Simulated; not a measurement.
# C9O (slab): what the fields show

The calculation's input:

```
crystal:
  lattice:
    - [7.3951485247, 0.0, 0.0]
    - [-3.6975742623, 6.4043864871, 0.0]
    - [0.0, 0.0, 18.1481100066]
  atoms:
    - { symbol: C, position: [0.5555555556, 0.4444444444, 0.440817253] }
    - { symbol: C, position: [0.5555555556, 0.7777777778, 0.440817253] }
    - { symbol: C, position: [0.5555555556, 0.1111111111, 0.440817253] }
    - { symbol: C, position: [0.8888888889, 0.4444444444, 0.440817253] }
    - { symbol: C, position: [0.8888888889, 0.7777777778, 0.440817253] }
    - { symbol: C, position: [0.8888888889, 0.1111111111, 0.440817253] }
    - { symbol: C, position: [0.2222222222, 0.4444444444, 0.440817253] }
    - { symbol: C, position: [0.2222222222, 0.7777777778, 0.440817253] }
    - { symbol: C, position: [0.2222222222, 0.1111111111, 0.440817253] }
    - { symbol: C, position: [0.4444444444, 0.2222222222, 0.4409059678] }
    - { symbol: C, position: [0.4444444444, 0.5555555556, 0.4409059678] }
    - { symbol: C, position: [0.4444444444, 0.8888888889, 0.4409059678] }
    - { symbol: C, position: [0.7777777778, 0.2222222222, 0.4409059678] }
    - { symbol: C, position: [0.7777777778, 0.5555555556, 0.4409059678] }
    - { symbol: C, position: [0.7777777778, 0.8888888889, 0.4409059678] }
    - { symbol: C, position: [0.1111111111, 0.2222222222, 0.4409059678] }
    - { symbol: C, position: [0.1111111111, 0.5555555556, 0.4409059678] }
    - { symbol: C, position: [0.1111111111, 0.8888888889, 0.4409059678] }
    - { symbol: O, position: [-0.0751139139, 0.8343093435, 0.5740603293], spin: 2.0 }
    - { symbol: O, position: [0.1111111111, 0.8888888889, 0.5659878633] }
basis:
  ecutwfc: 420
kpoints:
  mp_grid: { grid: [3, 3, 1] }
hamiltonian:
  xc: pbe
  dispersion: d3bj
scf:
  occupations: { method: gaussian, width: 0.05 }
output:
  forces: true
  eigenvalues: true
  populations: true
  write_density: true
  write_potential: true
  elf: true
  volumetric_format: npy
magnetization:
  spin_polarized: true
relax:
  adjacent_minimum: "off"
  f_tol: 0.04
  max_steps: 100
  constraints: [{ sites: [0] }]
efield:
  axis: 3
  dipole_correction: true
  ramp_width: 0.04
```

Run with:

```sh
dft run input.yaml --threads 2 --pin off --max-ram 5120MiB --backend cpu --events-out ev --progress --plain --runs-dir out
```

The fields are those of the relaxed geometry.

The SCF solution may not be the lowest one; spin-polarised.

The calculation used DFT PBE+D3(BJ), scalar-relativistic, plane waves, PAW.

In a PAW calculation such maps are meaningful between the atoms, not at the nuclei.

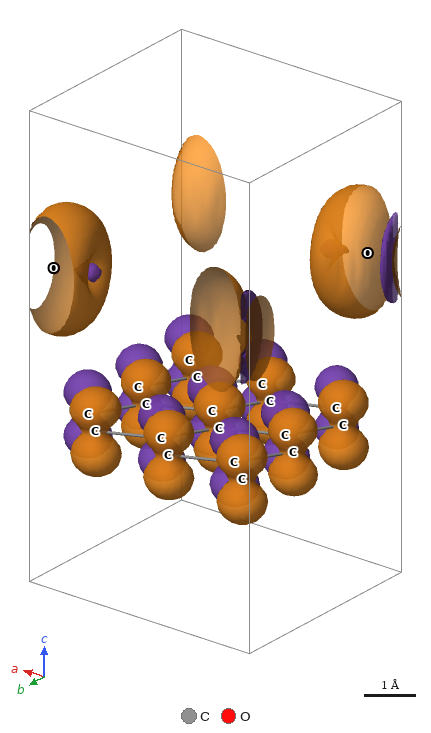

Figure 1. Isosurfaces of the spin density at +0.01 (orange) and −0.01 e/Å³ (purple), seen at an oblique angle. Sticks mark near contacts.

Question: Where is the spin, and how is it ordered?

Answer: The largest spin moments sit on O: +0.5 μB (×2) in one cell of 20 atoms: parallel main moments (a ferromagnetic arrangement) in this solution. The cell of the calculation (20 atoms) carries 2.0 μB of net spin moment.

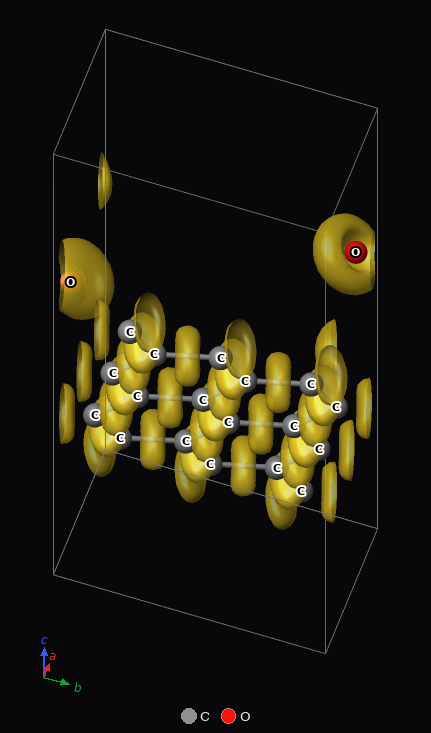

Figure 2. Isosurface of the ELF at 0.8 (yellow), seen at an oblique angle. Core shells and regions of very low density are left out. Sticks mark near contacts.

Question: Where are the electrons localised?

Answer: At this value the surface marks out 27 regions between bonded C–C atoms (shared pairs) and two lobes on O, pointing away from the bonds (non-bonding electrons, which may merge into one lobe), counted in one cell of 20 atoms. Counts are for one cell; the picture repeats the cell along the surface. Along the contacts the grid gives the following. O–O (1.22 Å): the ELF peaks at about 0.75 between the atoms (inside overlapping PAW spheres, so only a guide), as expected for a covalent bond. C–C (1.42 Å): the ELF peaks at about 0.95 between the atoms; a covalent bond.

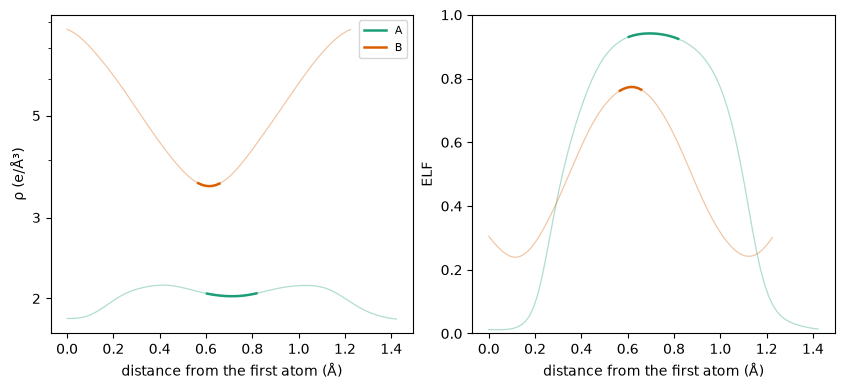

Figure 3. Valence pseudo-density and ELF along straight lines between neighbouring atoms. Thin, pale parts lie inside the atomic spheres.

Question: Which curve belongs to which contact (C–C and O–O)? The first atom named is at distance zero.

Answer: Curve A: C–C (1.42 Å): ρ at the midpoint is about 2 e/Å³; the ELF peaks at about 0.95 between the atoms; a covalent bond. Curve B: O–O (1.22 Å): ρ is about 3.5 e/Å³ halfway; the ELF peaks at about 0.75 between the atoms (inside overlapping PAW spheres, so only a guide) (localised, covalent bonding).

Cost: the PBE+D3(BJ) relaxation behind this (20 atoms in its input) took 26 min of wall time on 2 threads of Arm Neoverse V1, with a peak memory of 1.7 GiB. The host was shared, and the program was a development build.
